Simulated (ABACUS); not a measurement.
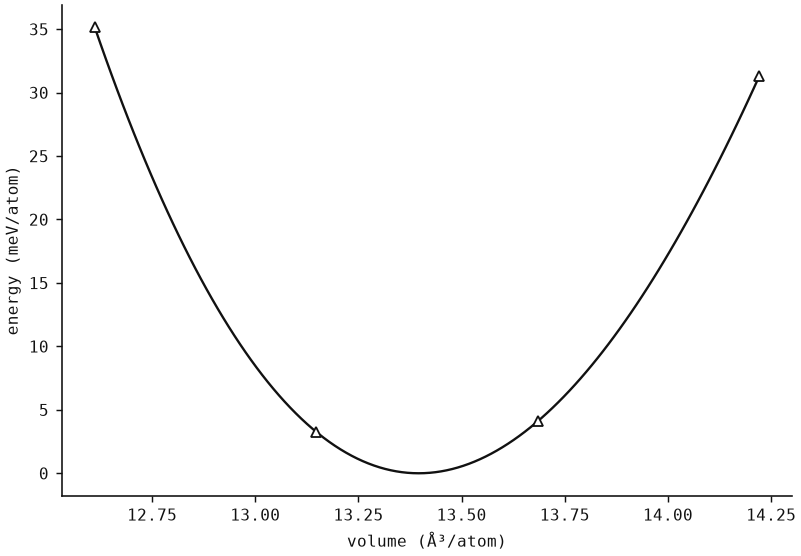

The figure shows the energy against volume.

Computed with ABACUS 3.10.1: DFT in plane waves or numerical atomic orbitals with pseudopotentials, no spin polarisation; energies at scaled volumes of the given cell, shape and fractions fixed, counted from the fit's minimum, third-order Birch-Murnaghan fit. Level: r2SCAN.

For which of these solids was it computed?
A. Si₂Mo, I4/mmm (No. 139)
B. LaSb, Fm-3m (No. 225)
C. SrO, Fm-3m (No. 225)

Answer. A, Si₂Mo: energy from 3.26 meV/atom to 35.14 meV/atom, V0 13.4 Å³/atom, B0 220 GPa. The others give: SrO, energy from 0.18 meV/atom to 30.53 meV/atom, V0 17.14 Å³/atom, B0 93.5 GPa; LaSb, energy from 0.20 meV/atom to 38.53 meV/atom, V0 34.66 Å³/atom, B0 58.2 GPa.

For Si₂Mo, limits of the calculation: shape and atomic fractions are frozen while scaling, which makes layered, chain and framework solids too stiff.

Run times: 13 of the runs behind this (r2SCAN equation of state; inputs of 2 to 3 atoms) took 18 s to 1.8 min of wall time each (median 22 s), on 4 MPI ranks of various AMD EPYC and Intel Xeon processors. The hosts were shared with other jobs.
